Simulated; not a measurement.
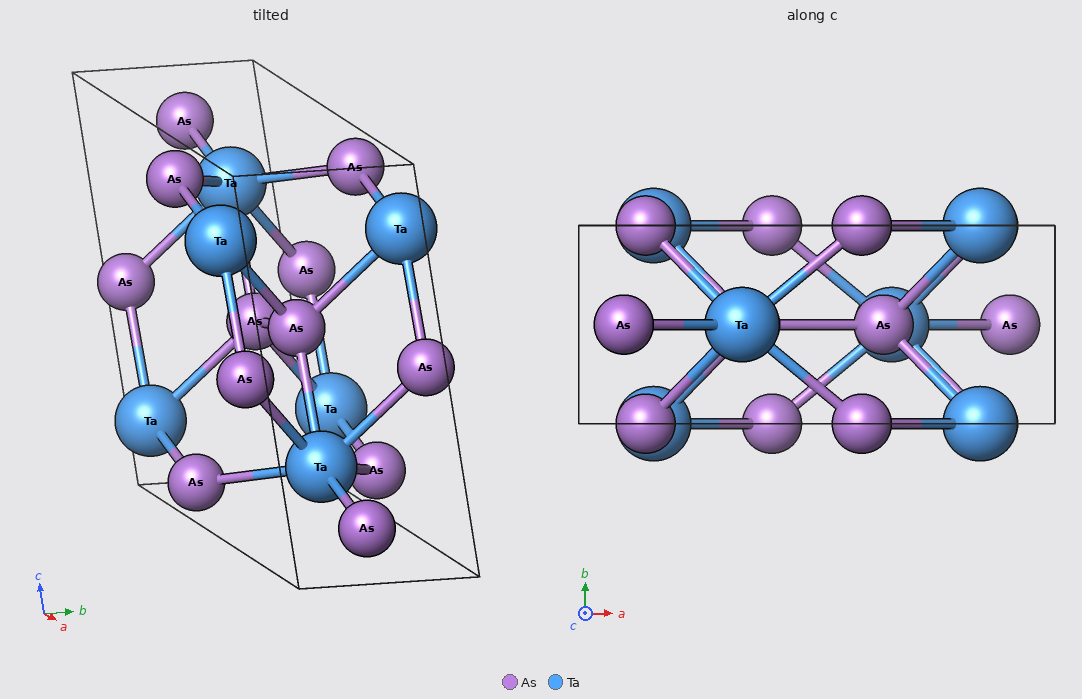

The crystal in a ball-and-stick representation, seen slightly off an axis and along the c axis. Thin lines show the conventional unit cell, with boundary atoms drawn in all their periodic places.

Lattice: a = 9.561 Å, b = 3.457 Å, c = 7.931 Å, α = 90.00°, β = 119.69°, γ = 90.00°.

**What ratio of elements does the structure have?**

TaAs₂. The cell holds 4 Ta, 8 As, counting shared atoms by their share.

**What space-group symmetry does the structure have?**

C2/m (No. 12), with As on 4i, As on 4i and Ta on 4i.

**Is the bonded network molecular, chain-like, layered or three-dimensional?**

The bonds build a three-dimensional framework.

The initial geometry was a structure listed in the Materials Project. Earlier steps of the study may have refined or changed the cell and positions. A calculation with the program used it as input.

At this level of theory the cell isn't at rest (stretched, at -5 GPa), so its distances can differ from those at equilibrium, the more so the softer the solid.

The PBE single point with spin-orbit coupling behind this (6 atoms in its input) took 96 s on 8 threads of AMD EPYC 9R45 (Zen 5), with a peak memory of 5.1 GiB. The host was shared with other jobs. The program was a development build.
